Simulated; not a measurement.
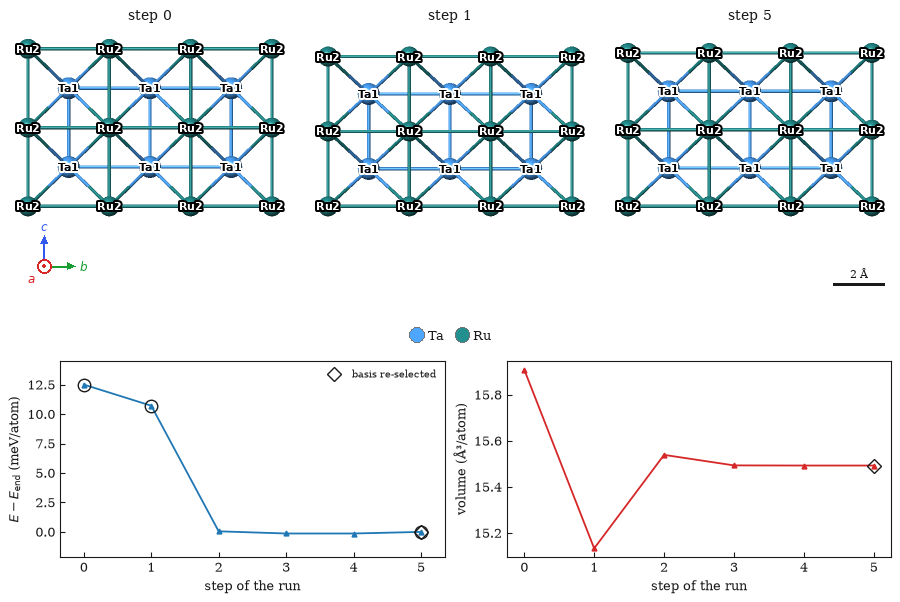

Frames of a relaxation of crystalline TaRu (set up in P4/mmm), marked on the history of the run. A ball-and-stick model of the cell of the calculation, repeated 1 × 3 × 2 with one cell outlined, seen along the a axis.

Case: biaxial strain in the a-b plane of +2.0 %; c and atoms relaxed.

The calculation used DFT PBEsol, scalar-relativistic, plane waves, PAW. Set-up: plane-wave cutoff 420 eV; k-point mesh 16 × 16 × 16; occupations gaussian; smearing width 0.1 eV; no spin polarisation; cell relaxed at fixed a, b, gamma; force threshold 0.008 eV/Å; at most 40 steps.

Q: What happens along the run?

A: No atom moves by more than 0.005 Å relative to the cell. The volume changes by −2.6 %, with a = b unchanged at 3.203 Å, c 3.102 → 3.021 Å (−2.6 %). Near-neighbour distances that change, for instance: Ta1–Ta1 3.102 → 3.021 Å, Ru2–Ru2 3.102 → 3.021 Å, Ta1–Ru2 2.745 → 2.722 Å. The space group stays P4/mmm (No. 123). Over 4 accepted moves (5 points after the start) the energy falls by 12.5 meV per atom. All forces vanish by symmetry, so only the cell relaxes. The pressure goes from −7.06 to −0.13 GPa. The SCF was repeated once at an unchanged geometry on a basis and grid sized afresh for the cell, which shifted the energy by 0.1 meV per atom at most. Cost: 37 s on 1 thread of Intel(R) Xeon(R) 6975P-C (Granite Rapids) (shared host), peak memory 0.57 GiB. Energy changes below include the shifts from bases selected anew. From step 0 to 1: volume −4.9 %, energy −1.8 meV per atom. From step 1 to 5: volume +2.4 %, energy −10.7 meV per atom.
